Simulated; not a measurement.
Consider this structure.

```
Ba In O
1.0
    -5.48700   -3.16792    4.83667
     5.48700   -3.16792    4.83667
     0.00000    6.33584    4.83667
Ba In O
1 15 24
Cartesian
  0.0000 0.0000 5.6917
  0.0155 -3.2023 10.0388
  -2.7811 1.5877 10.0388
  2.7655 1.6146 10.0388
  0.0000 0.0000 2.2059
  -0.0121 -3.2556 6.9052
  -2.8134 1.6383 6.9052
  2.8255 1.6173 6.9052
  0.0000 0.0000 9.3498
  0.0023 3.1898 4.4674
  2.7613 -1.5969 4.4674
  -2.7636 -1.5929 4.4674
  0.0000 0.0000 12.4872
  0.0372 3.2060 7.5931
  2.7579 -1.6352 7.5931
  -2.7951 -1.5708 7.5931
  -1.0820 1.5494 8.3705
  4.3646 1.5864 8.4517
  1.7006 -0.0173 3.5923
  1.5884 -3.1917 8.4759
  -0.8008 -1.7118 8.3705
  -0.8353 1.4814 3.5923
  1.9699 2.9714 8.4759
  -3.5562 2.9866 8.4517
  1.8828 0.1624 8.3705
  -3.5583 0.2202 8.4759
  -0.8084 -4.5731 8.4517
  -0.8653 -1.4641 3.5923
  1.3151 -1.9528 6.0292
  -4.4425 -1.6735 6.0059
  -1.5869 0.0780 10.8972
  -1.6393 3.1365 5.9945
  1.0337 2.1153 6.0292
  0.7259 -1.4133 10.8972
  -1.8966 -2.9879 5.9945
  3.6706 -3.0106 6.0059
  -2.3488 -0.1625 6.0292
  3.5359 -0.1486 5.9945
  0.7720 4.6841 6.0059
  0.8610 1.3353 10.8972
```

Q: Say what kind of structure these coordinates give.

A: The material is BaIn$_{15}$O$_{24}$. It belongs to space group R3 (No. 146) and has a rhombohedral (trigonal R) lattice. In the cell are 1 Ba, 15 In, 24 O, which makes 1 formula unit. Each In atom has six O at 2.06 to 2.38 Å around it. The bonds build a three-dimensional framework.

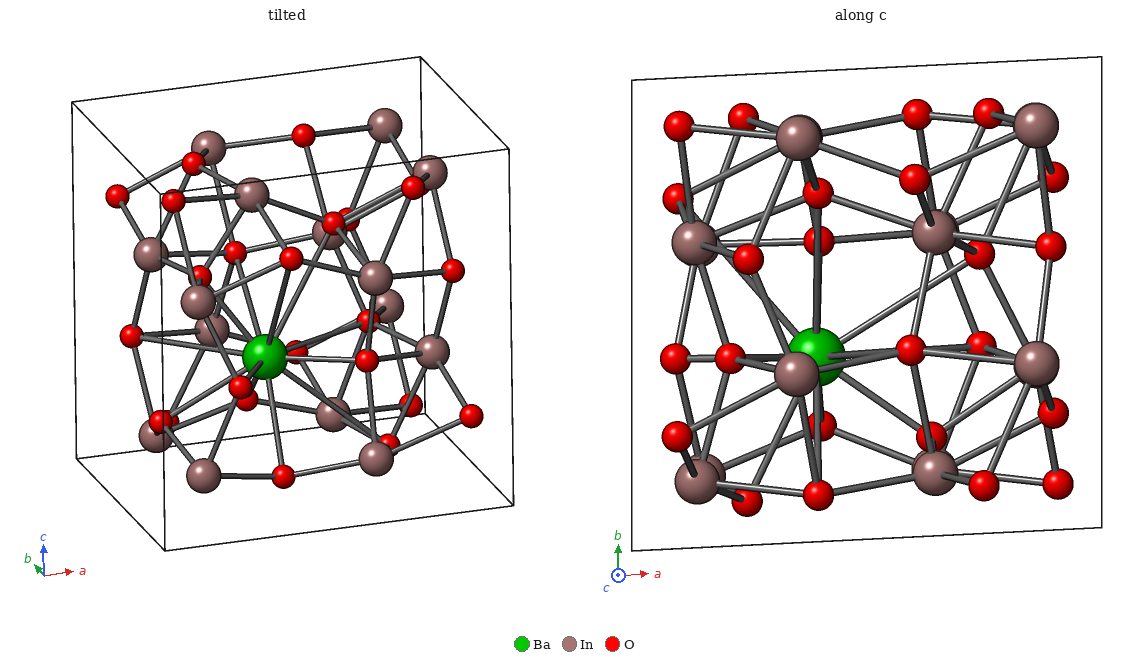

Drawn in the ball-and-stick manner and seen slightly off an axis and along the c axis. The simulation cell is drawn as a box. Colours: barium green, indium brown, oxygen red.

Source of the structure: a structure as deposited in the Crystallography Open Database, repeated into a supercell with a point defect put in. The atoms were relaxed in a fixed cell with the program, DFT, PBE, plane-wave PAW, scalar-relativistic.

At this level of theory the cell isn't at rest (compressed, at 12 GPa), so its distances can differ from those at equilibrium, the more so the softer the solid.

Time and hardware: the run behind this (40 atoms in its input) took 4.5 min of wall time on one thread of Intel Xeon 6975P-C (Granite Rapids), with a peak memory of 1.4 GiB. Command: `dft run input.yaml --threads 1 --pin off --max-ram 3072MiB --backend cpu --events-out ev --progress --plain --runs-dir out`. The host was shared, so the time is rough. The program was a development build.
